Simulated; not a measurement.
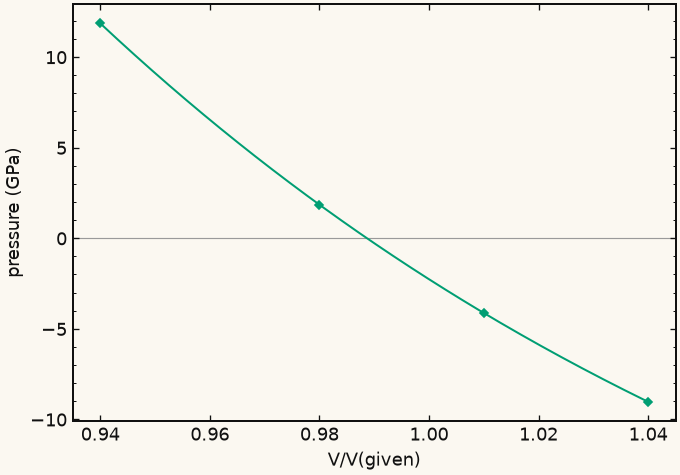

Plotted: pressure against V/V(given) for Pd, space group Fm-3m (No. 225).

Cell as given: a = 2.751 Å, b = 2.751 Å, c = 2.751 Å, α = 60.00°, β = 60.00°, γ = 60.00°; 1 atom.

Method: periodic Kohn-Sham DFT of a crystal at fixed atoms, scaled to the stated factor times the given cell; pressure positive in compression. Level: PBEsol.

method all-electron PAW; relativity scalar; k mesh 18×18×18; occupations Fermi–Dirac; smearing width 0.05 eV; nucleus Gaussian.

V(given) is 14.71 Å³/atom.

The numbers behind the figure:

```
V/V(given)  pressure (GPa)
      0.94            11.9
      0.98             1.9
      1.01            -4.1
      1.04            -9.0
```

Run times: 4 timed runs behind this needed 7.8 to 11 s of wall time each, on one thread of Arm Neoverse V1. The hosts were shared, and the program was a development build.
